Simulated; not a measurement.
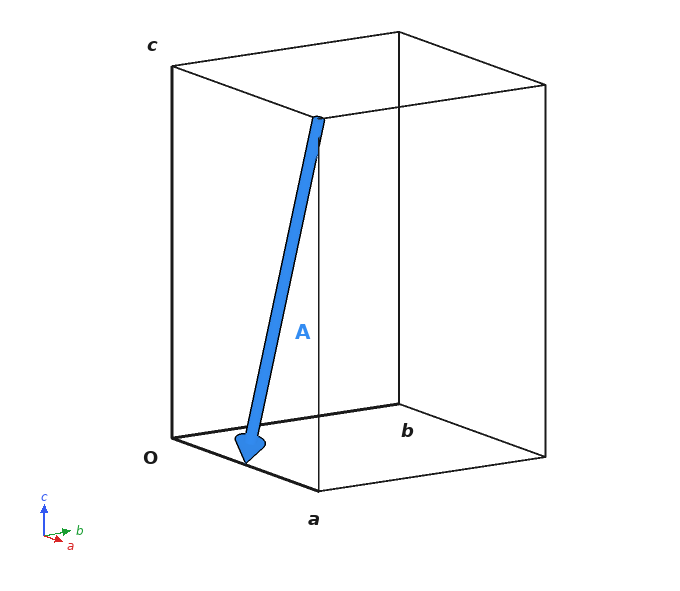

For H, coordinates from a relaxation (final pressure about 12 GPa) with DFT LDA, scalar-relativistic, plane waves, PAW: the arrow starts at a corner of the unit cell and ends on its surface; where a tip isn't a corner, dashed lines run from it parallel to the axes. Geometry calculated from the standardised cell; symmetry tolerance 0.002 Å.

a = 2.309 Å, b = 2.309 Å, c = 3.272 Å, α = 90.00°, β = 90.00°, γ = 90.00°.

Question: Give [uvw] of the arrow.

Answer: Arrow A runs from (1, 0, 1) to (1/2, 0, 0), so [−1 0 −2].

Question: How long is the vector ua + vb + wc?

Answer: 6.940 Å.

Timing: the LDA cell relaxation behind this (2 atoms in its input) took 5.1 s of wall time on one thread (processor not recorded). The program was a development build.
